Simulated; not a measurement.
**FePt: density, localisation and related maps**

```
Pt Fe
1.0
     2.75934    0.00000    0.00000
     0.00000    2.75934    0.00000
     0.00000    0.00000    3.76895
Pt Fe
1 1
Direct
  0.50000 0.50000 0.50000
  0.00000 0.00000 0.00000
```

Space group P4/mmm; spin-polarised.

These are results of Kohn-Sham DFT of a periodic cell, wPBEh, built-in PAW, not measurements.

Core electrons are frozen (PAW), and the valence fields are smoothed inside the atomic spheres.

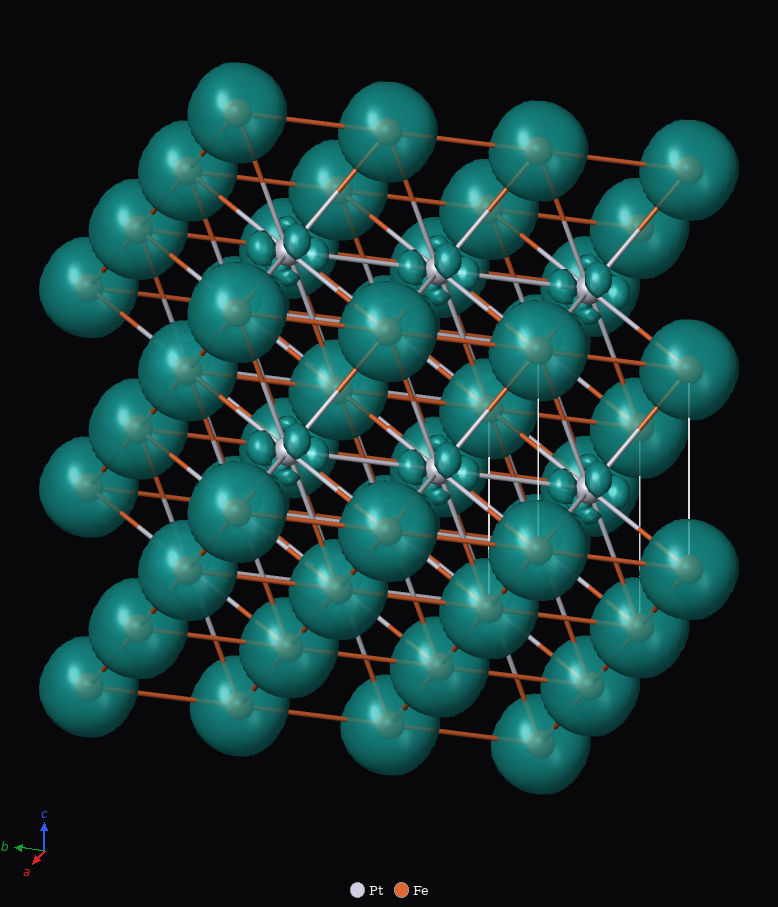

Figure 1. Isosurfaces of the spin density (up minus down) at +0.2 (teal) and −0.2 e/Å³ (pink), seen at an oblique angle. Sticks mark near contacts.

Where is the spin, and how is it ordered?

Answer. The largest spin moments sit on Fe: +3.6 μB in one cell of 2 atoms, with smaller moments on Pt (up to +0.47 μB): parallel main moments, as the calculation's own cell holds one site of this kind. The cell of the calculation (2 atoms) carries 3.9 μB of net spin moment. Only one sign reaches the isovalue.

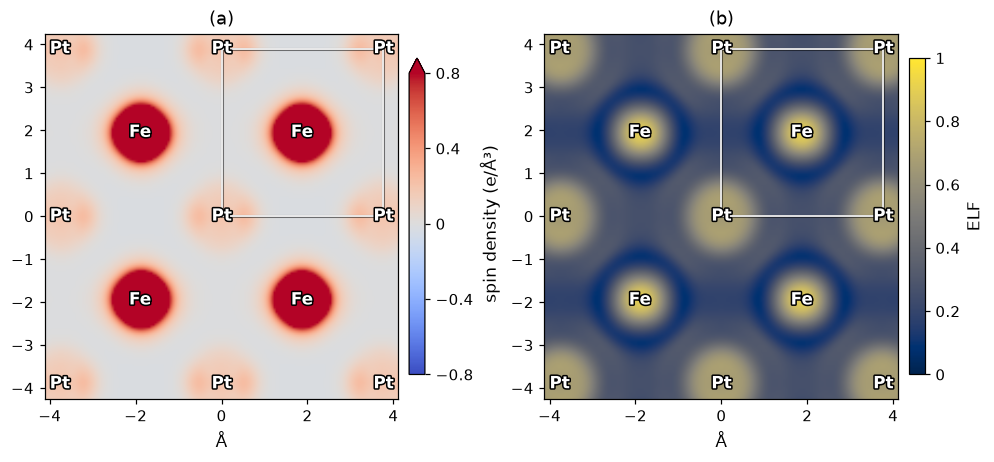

Figure 2. (a) spin density; (b) electron localisation function on the (110) plane of the conventional cell.

Read the bonding off the picture.

Answer.
- The plane passes through Pt and Fe nuclei.
- Fe–Pt (2.71 Å): the ELF is about 0.30 at the midpoint.
- The features right at Pt and Fe lie inside the PAW spheres, where the map follows smoothed inner orbitals and isn't to be read closely.

Does the calculation make it a metal, or give it a gap?

Answer. It is metallic or semimetallic at this level of theory: no gap opens.

The wPBEh single point behind this (2 atoms in its input) needed 32 s of wall time on 2 threads of Arm Neoverse V1, with a peak memory of 0.81 GiB. The command was `dft run input.yaml --threads 2 --pin off --max-ram 5632MiB --backend cpu --events-out ev --progress --plain --runs-dir out`. The host was shared, and the program was a development build.
